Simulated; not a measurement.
System: TiAl.

Input

```
crystal:
  lattice:
    - [2.8087302532, 0.0, 0.0]
    - [-1.4043651265, 2.4324317516, 0.0]
    - [0.0, 0.0, 4.5825851222]
  atoms:
    - { symbol: Ti, position: [0.0, 0.0, 0.0] }
    - { symbol: Al, position: [0.3333333333, 0.6666666667, 0.5] }
hamiltonian:
  xc: r2scan
  pseudopotentials: { kind: paw }
kpoints:
  mp_grid: { grid: [11, 11, 6] }
scf:
  occupations: { method: fermi_dirac, width: 0.05 }
output:
  forces: true
  stress: true
  eigenvalues: true
  write_density: true
  write_potential: true
  elf: true
  volumetric_format: npy
```

Run with:

```sh
dft run input.yaml --threads 2 --pin off --max-ram 5632MiB --backend cpu --events-out ev --progress --plain --runs-dir out
```

Below, planes, directions and counts refer to the conventional cell (a = 2.81 Å, b = 2.81 Å, c = 4.58 Å, α = 90.00°, β = 90.00°, γ = 120.00°).

Space group P-6m2; a cell that goes back to a database of computed crystals (as listed there, or changed since), not necessarily the ambient phase; computed pressure about 7 GPa in this cell.

These are results of Kohn-Sham DFT of a periodic cell, r2SCAN, built-in PAW, not measurements.

What can the converged valence pseudo-density and electron localisation function tell about the bonding?

Answer. Ti–Al (2.81 Å): the density is about 0.22 e/Å³ at the midpoint; the ELF is about 0.40 at the midpoint.
The ELF has a maximum of about 0.70 in the space between the atoms, on no atom or two-centre bond.

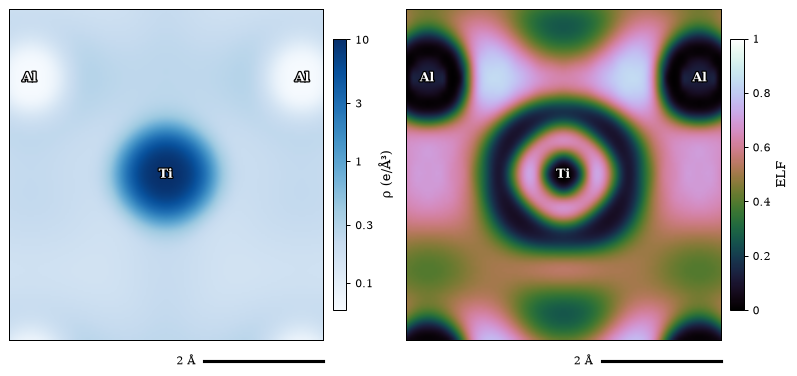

Computed valence pseudo-density and electron localisation function on the (110) plane of the conventional cell, in this order. 

In a PAW calculation such maps are meaningful between the atoms, not at the nuclei.

The r2SCAN single point behind this (2 atoms in its input) took 3.6 s of wall time on 2 threads of Arm Neoverse V2, with a peak memory of 0.41 GiB. The host was shared, so the time is rough. The program was a development build.
